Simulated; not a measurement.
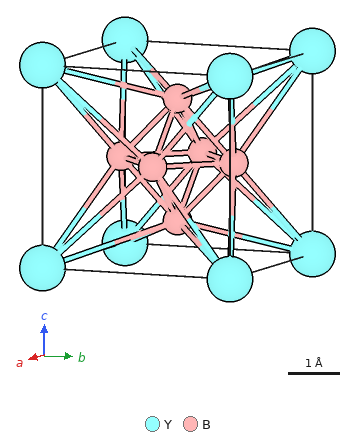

Lattice vibrations of crystalline YB₆, space group Pm-3m (No. 221), at the zone centre. The picture is a ball-and-stick view of the cell of the calculation, seen slightly off an axis.

The calculation used DFT LDA, scalar-relativistic, plane waves, PAW.

The input:
```yaml
crystal:
  lattice:
    - [4.0413625867, 0.0, 0.0]
    - [0.0, 4.0413625867, 0.0]
    - [0.0, 0.0, 4.0413625867]
  atoms:
    - { symbol: "Y", position: [0.0, 0.0, 0.0] }
    - { symbol: B, position: [0.1990074366, 0.5, 0.5] }
    - { symbol: B, position: [0.5, 0.1990074366, 0.5] }
    - { symbol: B, position: [0.8009925634, 0.5, 0.5] }
    - { symbol: B, position: [0.5, 0.8009925634, 0.5] }
    - { symbol: B, position: [0.5, 0.5, 0.1990074366] }
    - { symbol: B, position: [0.5, 0.5, 0.8009925634] }
basis:
  ecutwfc: 420
kpoints:
  mp_grid: { grid: [10, 10, 10] }
hamiltonian:
  xc: lda
scf:
  occupations: { method: fermi_dirac, width: 0.15 }
output:
  eigenvalues: true
phonons:
  method: dfpt
  eigenvectors: true
```

Launched with:
```bash
dft run input.yaml --threads 2 --pin off --max-ram 6144MiB --backend cpu --events-out ev --progress --plain --runs-dir out
```

The frequencies depend somewhat on the k-mesh and the smearing.

**Which optical modes does it have, at what frequencies, and is it stable there?**

The calculation's cell holds 7 atoms, so there are 18 optical modes, in 7 levels. The optical modes span 2T₁u + T₂u + T₁g + T₂g + E_g + A₁g. No level is unstable.

```tsv
level	symmetry	frequency (cm⁻¹)	activity
1	T₁u	110	infrared-active
2	T₂u	532	silent
3	T₁g	557	silent
4	T₂g	738	Raman-active
5	T₁u	898	infrared-active
6	E_g	1231	Raman-active
7	A₁g	1389	Raman-active
```

In this calculation the crystal has no gap, so free carriers would screen its infrared response.

The modes drawn as arrows (one member of each degenerate set), 6 of the levels:

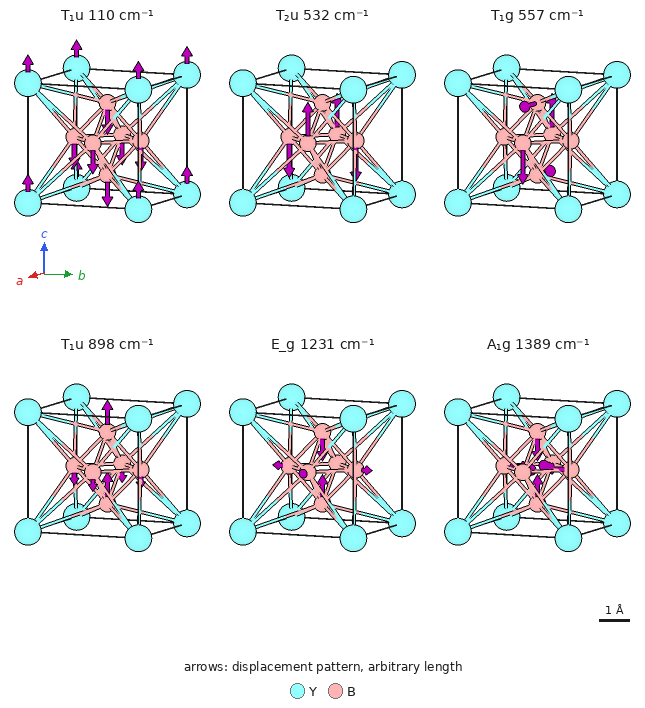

Run time: the LDA phonon run behind this took 61 s of wall time on 2 threads of Arm Neoverse V1, with a peak memory of 1.3 GiB. The host was shared with other jobs. The program was a development build.
